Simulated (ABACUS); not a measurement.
**Energy of InSe along an even scaling of the cell**

System: InSe (R3m, 4 atoms in the cell).
Method: Kohn-Sham DFT of a periodic cell, PBEsol, PseudoDojo NC SR 0.4.1 PBEsol standard, no spin polarisation (ABACUS 3.10.1).

The 7 runs differ only in the geometry, by an even scaling of the cell at fixed fractional positions. The structure derives from an entry of the Crystallography Open Database.

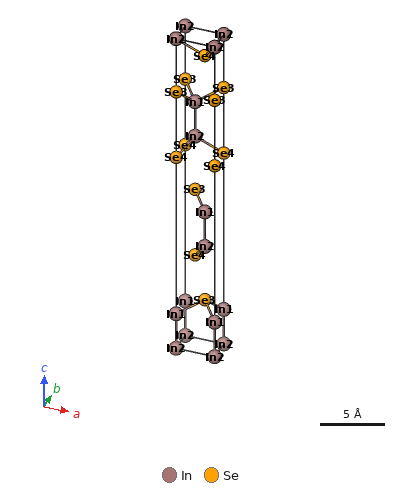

Figure 1. The structure of run 4 (ball-and-stick view of the cell 3 times as large as that of the calculation, set on its symmetry axes, seen slightly off an axis; atoms are numbered from 1 in the order of the input). An atom can appear more than once, as a periodic image.

### Input of run 4
```
INPUT_PARAMETERS
suffix              InSe
calculation         scf
basis_type          pw
pseudo_dir          ./
symmetry            1
dft_functional      pbesol
ecutwfc             87
pseudo_rcut         7
nspin               1
nbands              35
ks_solver           dav
smearing_method     fd
smearing_sigma      0.00367493
scf_thr             1e-08
scf_nmax            100
mixing_type         broyden
mixing_beta         0.7
cal_force           1
cal_stress          1
kpar                4
```

### File STRU of run 4
```
ATOMIC_SPECIES
In 114.8180 In.upf
Se 78.9710 Se.upf

LATTICE_CONSTANT
1.8897261246

LATTICE_VECTORS
2.0000000000 1.1547005384 8.4400000000
-2.0000000000 1.1547005384 8.4400000000
0.0000000000 -2.3094010768 8.4400000000

ATOMIC_POSITIONS
Direct

In
0.0
2
0.8886000000 0.8886000000 0.8886000000 1 1 1
0.0000000000 0.0000000000 0.0000000000 1 1 1

Se
0.0
2
0.1719000000 0.1719000000 0.1719000000 1 1 1
0.3835000000 0.3835000000 0.3835000000 1 1 1
```

### File KPT of run 4
```
K_POINTS
0
Gamma
8 8 8 0 0 0
```

Command:
```bash
OMP_NUM_THREADS=1 mpirun -np 4 abacus > log
```

Run 2 differs from it as follows:
```diff
-2.0000000000 1.1547005384 8.4400000000
--2.0000000000 1.1547005384 8.4400000000
-0.0000000000 -2.3094010768 8.4400000000
+1.9729696595 1.1390945640 8.3259319629
+-1.9729696595 1.1390945640 8.3259319629
+0.0000000000 -2.2781891280 8.3259319629
```

### Results, with one run withheld

```tsv
run	volume per atom (Å³)	free energy per atom, from the lowest run given (meV)	pressure (GPa)	gap on the mesh (eV)
1	27.483	22.21	3.97	0.50
2	28.068	?	?	?
3	28.652	3.01	1.38	0.39
4	29.237	0.00	0.28	0.33
5	29.822	0.76	−0.69	0.28
6	30.406	4.88	−1.56	0.24
7	30.991	12.00	−2.33	0.20
```

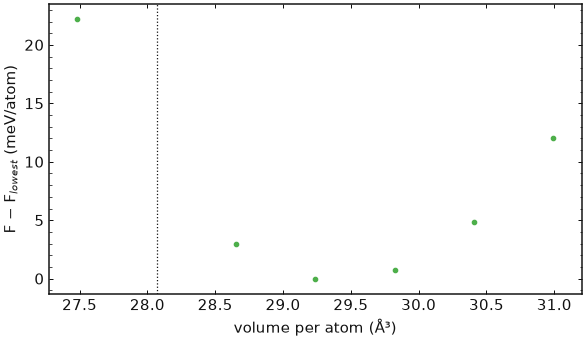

Figure 2. Free energy per atom of the runs given; the dotted line marks run 2.

What should run 2 give?

A cubic polynomial in V^(−2/3) (the Birch–Murnaghan form), fitted to the 6 runs given, misses them by under 0.01 meV per atom. With x = V^(−2/3) − 0.10499 Å⁻², it reads F = −0.14838 + 34.501 x + 9.4088e+05 x² + 3.3554e+06 x³ (meV per atom). At run 2 it gives 10.23 meV per atom, and the run itself gives 10.24. The slope of the fit gives a pressure −dF/dV of 2.61 GPa there, and the run prints 2.60 GPa. The fit has its minimum at 29.403 Å³ per atom, where V d²F/dV² gives 50.2 GPa. Cell shape and fractional positions are held, so this is the stiffness under even scaling; the relaxed bulk modulus wasn't computed and can be far lower in a crystal of layers, chains or molecules like this one. The gap on the mesh goes, without turning, from 0.50 eV in run 1 to 0.20 eV in run 7; run 2 has 0.44 eV. These are gaps of this functional on this mesh, which can miss the band edges; they aren't the measured gap.

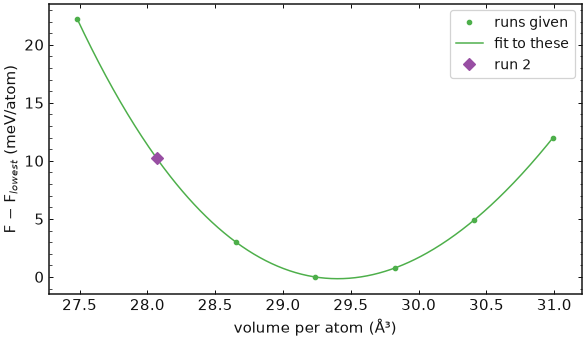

Figure 3. The fit and the withheld run.

### Some lines of the output (run 2)
```
[...]
                             Volume (A^3) = 112.27
 E_Fermi        0.5897134995         8.0234637814
 E_Fermi        0.6163666475         8.3860984636
 E_Fermi        0.6081373601         8.2741332643
 E_Fermi        0.6109465705         8.3123545320
 E_Fermi        0.6109084814         8.3118363031
 E_Fermi        0.6109792969         8.3127997979
 E_Fermi        0.6110403268         8.3136301527
 E_KS(sigma->0) -749.7648583973      -10201.0742343662
 E_Fermi        0.6110394843         8.3136186899
 final etot is -10201.074252 eV
 EFERMI = 8.3136186899 eV
 TOTAL-PRESSURE: 26.014824 KBAR
 !FINAL_ETOT_IS -10201.0742518747392751 eV
```

Time and hardware: 7 timed runs behind this (PBEsol equation of state; inputs of 4 atoms) took 3.5 to 7.7 min of wall time each (median 3.5 min), on 4 MPI ranks of AMD EPYC 9R45 (Zen 5). The hosts were shared with other jobs, which can slow a run.
